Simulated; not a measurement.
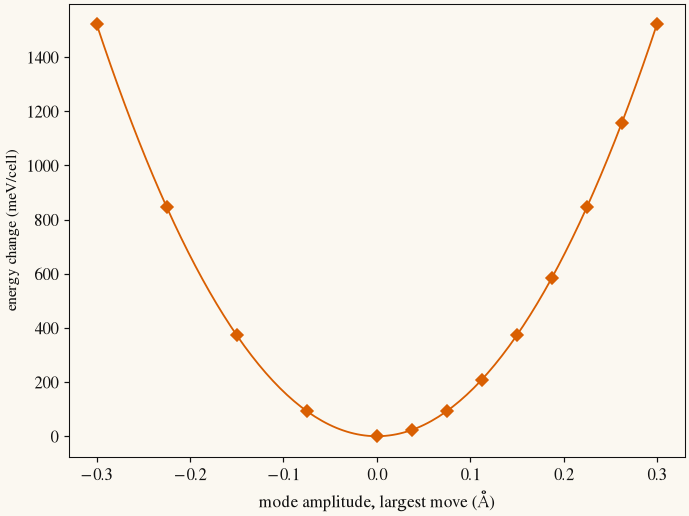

The figure shows the energy change against mode amplitude for Al₂O₃, space group R-3c (No. 167).

Starting cell:
```
CELL_PARAMETERS angstrom
2.40435 1.38815 4.37448
-2.40435 1.38815 4.37448
0.00000 -2.77631 4.37448
ATOMIC_POSITIONS crystal
Al 0.85215 0.85215 0.85215
Al 0.64785 0.64785 0.64785
Al 0.14785 0.14785 0.14785
Al 0.35215 0.35215 0.35215
O 0.05618 0.44382 0.75000
O 0.75000 0.05618 0.44382
O 0.44382 0.75000 0.05618
O 0.94382 0.55618 0.25000
O 0.25000 0.94382 0.55618
O 0.55618 0.25000 0.94382
```

Displacement pattern for amplitude 1 (x, y, z for each atom, in the order of the cell):
| atom | x | y | z |
| --- | --- | --- | --- |
| Al1 | 0.00 | 0.00 | 1.00 |
| Al2 | 0.00 | 0.00 | 1.00 |
| Al3 | 0.00 | 0.00 | −1.00 |
| Al4 | 0.00 | 0.00 | −1.00 |
| O5 | 0.00 | 0.15 | −0.06 |
| O6 | −0.13 | −0.07 | −0.06 |
| O7 | 0.13 | −0.07 | −0.06 |
| O8 | 0.00 | −0.15 | 0.06 |
| O9 | 0.13 | 0.07 | 0.06 |
| O10 | −0.13 | 0.07 | 0.06 |

Calculation: a normal mode of the cell frozen into a crystal at growing amplitude, by plane-wave density functional theory with PAW datasets, free energies less that of the undisturbed cell, pressure positive in compression; scalar-relativistic. Level: PBE, no spin polarisation.

- wave cutoff: 420 eV
- k mesh: 6×6×6
- occupations: Gaussian
- smearing width: 0.05 eV
- k shift: (0, 0, 0) (mesh steps)
- start: relaxed

The points at mode amplitude −0.225, −0.075, 0.15 and 0.3 follow from computed ones by symmetry.

From this curve and the settings, what does the calculation give for the force along the mode, pressure and gap on the k mesh at the same points?

The force along the mode falls from 10.4 eV/Å at mode amplitude −0.3000 Å to −10.4 eV/Å at 0.3000 Å, and changes sign near 0.000 Å. The pressure goes from 9.257 GPa at mode amplitude −0.3000 Å to 9.257 GPa at 0.3000 Å, not monotonically, with a low of 0.019 GPa at 0.0000 Å. The gap on the k mesh stays open and runs from 5.256 eV at mode amplitude −0.3000 Å to 5.256 eV at 0.3000 Å, with its largest value, 5.851 eV, at 0.0000 Å.

```json
{"mode amplitude, largest move (Å)": "-0.3000", "force along the mode (eV/Å)": "10.4", "pressure (GPa)": "9.257", "gap on the k mesh (eV)": "5.256"}
{"mode amplitude, largest move (Å)": "-0.2250", "force along the mode (eV/Å)": "7.6", "pressure (GPa)": "5.269", "gap on the k mesh (eV)": "5.504"}
{"mode amplitude, largest move (Å)": "-0.1500", "force along the mode (eV/Å)": "5.0", "pressure (GPa)": "2.369", "gap on the k mesh (eV)": "5.693"}
{"mode amplitude, largest move (Å)": "-0.0750", "force along the mode (eV/Å)": "2.5", "pressure (GPa)": "0.608", "gap on the k mesh (eV)": "5.810"}
{"mode amplitude, largest move (Å)": "0.0000", "force along the mode (eV/Å)": "0.0", "pressure (GPa)": "0.019", "gap on the k mesh (eV)": "5.851"}
{"mode amplitude, largest move (Å)": "0.0375", "force along the mode (eV/Å)": "-1.2", "pressure (GPa)": "0.166", "gap on the k mesh (eV)": "5.840"}
{"mode amplitude, largest move (Å)": "0.0750", "force along the mode (eV/Å)": "-2.5", "pressure (GPa)": "0.608", "gap on the k mesh (eV)": "5.810"}
{"mode amplitude, largest move (Å)": "0.1125", "force along the mode (eV/Å)": "-3.7", "pressure (GPa)": "1.344", "gap on the k mesh (eV)": "5.761"}
{"mode amplitude, largest move (Å)": "0.1500", "force along the mode (eV/Å)": "-5.0", "pressure (GPa)": "2.369", "gap on the k mesh (eV)": "5.693"}
{"mode amplitude, largest move (Å)": "0.1875", "force along the mode (eV/Å)": "-6.3", "pressure (GPa)": "3.679", "gap on the k mesh (eV)": "5.607"}
{"mode amplitude, largest move (Å)": "0.2250", "force along the mode (eV/Å)": "-7.6", "pressure (GPa)": "5.269", "gap on the k mesh (eV)": "5.504"}
{"mode amplitude, largest move (Å)": "0.2625", "force along the mode (eV/Å)": "-9.0", "pressure (GPa)": "7.131", "gap on the k mesh (eV)": "5.387"}
{"mode amplitude, largest move (Å)": "0.3000", "force along the mode (eV/Å)": "-10.4", "pressure (GPa)": "9.257", "gap on the k mesh (eV)": "5.256"}
```

Run times: 9 of the runs behind this (PBE single point; inputs of 10 atoms) took 2.5 to 4 s of wall time each (median 3 s), on 2 threads of Arm Neoverse V2. Launch command: `dft run input.yaml --threads 2 --pin off --max-ram 5120MiB --backend cpu --events-out ev --progress --plain --runs-dir out`. The hosts were shared, so the times are rough. The program was a development build.
